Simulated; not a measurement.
## Electronic structure of In₄Se₃ in real space

Input

```
crystal:
  lattice:
    - [12.5616786569, 0.0, 0.0]
    - [0.0, 15.6974496569, 0.0]
    - [0.0, 0.0, 4.1714946309]
  atoms:
    - { symbol: In, position: [0.6084402773, 0.5752514443, 0.0] }
    - { symbol: In, position: [0.3915597227, 0.4247485557, 0.0] }
    - { symbol: In, position: [0.1084402773, 0.9247485557, 0.5] }
    - { symbol: In, position: [0.8915597227, 0.0752514443, 0.5] }
    - { symbol: In, position: [0.1444869511, 0.5352522455, 0.5] }
    - { symbol: In, position: [0.8555130489, 0.4647477545, 0.5] }
    - { symbol: In, position: [0.6444869511, 0.9647477545, 0.0] }
    - { symbol: In, position: [0.3555130489, 0.0352522455, 0.0] }
    - { symbol: In, position: [0.0242816172, 0.6870097104, 0.5] }
    - { symbol: In, position: [0.9757183828, 0.3129902896, 0.5] }
    - { symbol: In, position: [0.5242816172, 0.8129902896, 0.0] }
    - { symbol: In, position: [0.4757183828, 0.1870097104, 0.0] }
    - { symbol: In, position: [0.8370602204, 0.7898092634, 0.5] }
    - { symbol: In, position: [0.1629397796, 0.2101907366, 0.5] }
    - { symbol: In, position: [0.3370602204, 0.7101907366, 0.0] }
    - { symbol: In, position: [0.6629397796, 0.2898092634, 0.0] }
    - { symbol: Se, position: [0.653777206, 0.071560621, 0.5] }
    - { symbol: Se, position: [0.346222794, 0.928439379, 0.5] }
    - { symbol: Se, position: [0.153777206, 0.428439379, 0.0] }
    - { symbol: Se, position: [0.846222794, 0.571560621, 0.0] }
    - { symbol: Se, position: [0.6371320845, 0.729156769, 0.5] }
    - { symbol: Se, position: [0.3628679155, 0.270843231, 0.5] }
    - { symbol: Se, position: [0.1371320845, 0.770843231, 0.0] }
    - { symbol: Se, position: [0.8628679155, 0.229156769, 0.0] }
    - { symbol: Se, position: [0.3489095618, 0.5976151574, 0.5] }
    - { symbol: Se, position: [0.6510904382, 0.4023848426, 0.5] }
    - { symbol: Se, position: [0.8489095618, 0.9023848426, 0.0] }
    - { symbol: Se, position: [0.1510904382, 0.0976151574, 0.0] }
basis:
  ecutwfc: 500
kpoints:
  mp_grid: { grid: [4, 4, 10] }
  band_path:
    path:
      - [[0.0, 0.0, 0.0], [0.5, 0.0, 0.0], [0.5, 0.5, 0.0], [0.0, 0.5, 0.0], [0.0, 0.0, 0.0], [0.0, 0.0, 0.5], [0.5, 0.0, 0.5], [0.5, 0.5, 0.5], [0.0, 0.5, 0.5], [0.0, 0.0, 0.5]]
      - [[0.5, 0.0, 0.0], [0.5, 0.0, 0.5]]
      - [[0.0, 0.5, 0.0], [0.0, 0.5, 0.5]]
      - [[0.5, 0.5, 0.0], [0.5, 0.5, 0.5]]
    npoints: 10
hamiltonian:
  xc: r2scan
scf:
  occupations: { method: gaussian, width: 0.01 }
  n_extra_bands: 70
output:
  forces: true
  stress: true
  eigenvalues: true
  populations: true
  dos: { projected: true, de: 0.02, nscf_kmesh: { grid: [6, 6, 15] } }
  bader: false
  write_density: true
  write_potential: true
  elf: true
  volumetric_format: npy
```

Launched as:

```sh
dft run input.yaml --threads 8 --pin off --max-ram 22528MiB --backend cpu --events-out ev --progress --plain --runs-dir out
```

Below, planes, directions and counts refer to the conventional cell (a = 12.56 Å, b = 15.70 Å, c = 4.17 Å, α = 90.00°, β = 90.00°, γ = 90.00°).

Space group Pnnm; a cell that goes back to a database of computed crystals (as listed there, or changed since), not necessarily the ambient phase.

These are results of DFT r2SCAN, scalar-relativistic, plane waves, PAW, not measurements.

In a PAW calculation such maps are meaningful between the atoms, not at the nuclei.

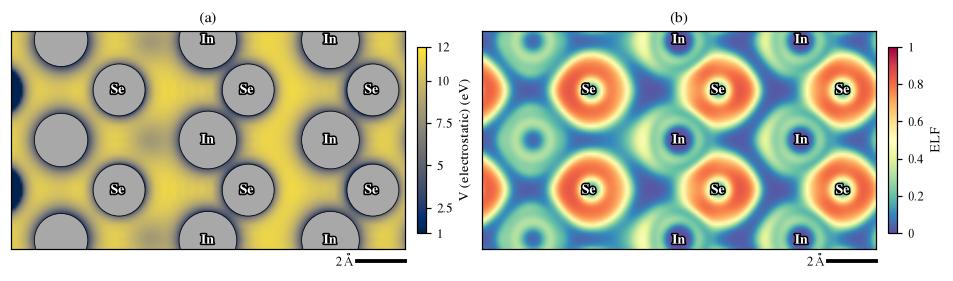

Figure 1. (a) electrostatic potential energy of an electron; (b) electron localisation function on the (100) plane of the conventional cell. Grey discs cover the atomic cores in the potential map.

What do the fields say about this system?

The section cuts through In and Se sites. Atoms just off the plane (In, 0.5 Å away) can leave unmarked features too. In–Se (2.68 Å): the ELF is about 0.50 at the midpoint. In–Se (2.74 Å): the ELF is about 0.50 at the midpoint. The ELF also peaks beside Se, away from the bonds: lone-pair regions. Outside the cores the potential energy rises away from the atoms and is highest about 1.9 Å from the nearest atoms; its zero is arbitrary.

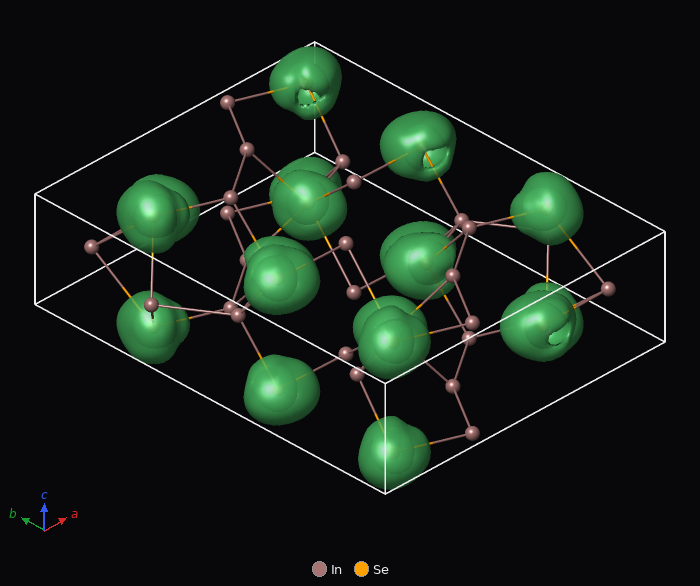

Figure 2. Isosurface of the electron localisation function at 0.75 (green), seen at an oblique angle. Only the valence region is drawn (cores and ρ < 0.01 e/Å³ removed). Sticks mark near contacts.

Where are the electrons localised?

The ELF exceeds this value in twelve regions wrapped around Se (the valence shell of each), counted in one cell of 28 atoms. Regions shared between cells count once.


 In–In (2.82 Å): the ELF peaks at about 0.60 between the atoms.

Does the calculation give a band gap?

It is gapped, with a Kohn–Sham gap of 0.39 eV at the computed k-points (the band edges may lie off the mesh, which would make the gap smaller).

Run time: the r2SCAN single point behind this (28 atoms in its input) took 57 min (wall time) on 8 threads of Intel Xeon at 2.5 GHz (Skylake/Cascade Lake), with a peak memory of 20 GiB. The host was shared with other jobs. The program was a development build.
